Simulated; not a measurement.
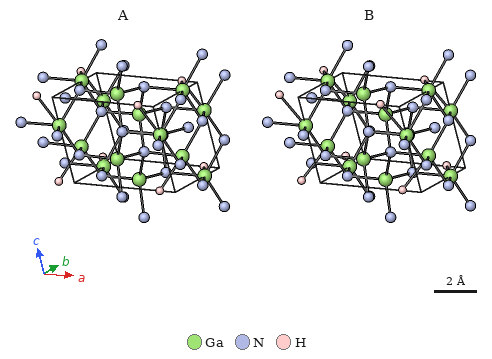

Two geometries of a defect cell of composition Ga₆HN₆, drawn at one scale. One is the start of a relaxation, the other its converged end. Style: ball-and-stick. Shown: the cell of the calculation, slightly off an axis.

All numbers below come from DFT PBE, scalar-relativistic, plane waves, PAW. (plane-wave cutoff 420 eV; k-point mesh 3 × 3 × 3; occupations gaussian; smearing width 0.02 eV; collinear spin; atoms relaxed in a fixed cell; force threshold 0.02 eV/Å; at most 60 steps)

Q: Which one is relaxed?

A: Structure A is the relaxed one. Case: H interstitial, charge +0, atoms relaxed. The largest move is that of the H atom, 0.17 Å roughly along [3 0 −1]. By element the largest moves are H 0.17 Å, N 0.04 Å, Ga 0.04 Å. The lattice vectors keep their values. Among the contacts that change: Ga–H 2.150 → 1.993 Å, Ga–H 2.079 → 1.993 Å, Ga–H 2.045 → 1.994 Å, Ga–N 1.975 → 1.956 Å. Bond angles that change, for instance: Ga–N–Ga 109.8° → 106.5°, N–Ga–N 109.8° → 112.3°. The energy falls by 64.2 meV per cell of the calculation in 3 geometry steps. Largest force component: 0.39 eV/Å at the start, 0.013 eV/Å at the end.

Limits of the set-up: the k-point mesh may be coarse for a cell with partly filled bands; the periodic images lie only 5.2 Å apart, so the values are limited by the cell's size.

Time and hardware: a run of the PBE relaxation behind this (13 atoms in its input) took 72 s of wall time on 4 threads of Arm Neoverse V1, with a peak memory of 0.63 GiB. Command: `dft run input.yaml --threads 4 --pin off --max-ram 8192MiB --backend cpu --events-out ev --progress --plain --runs-dir out`. The host was shared with other jobs. The program was a development build.
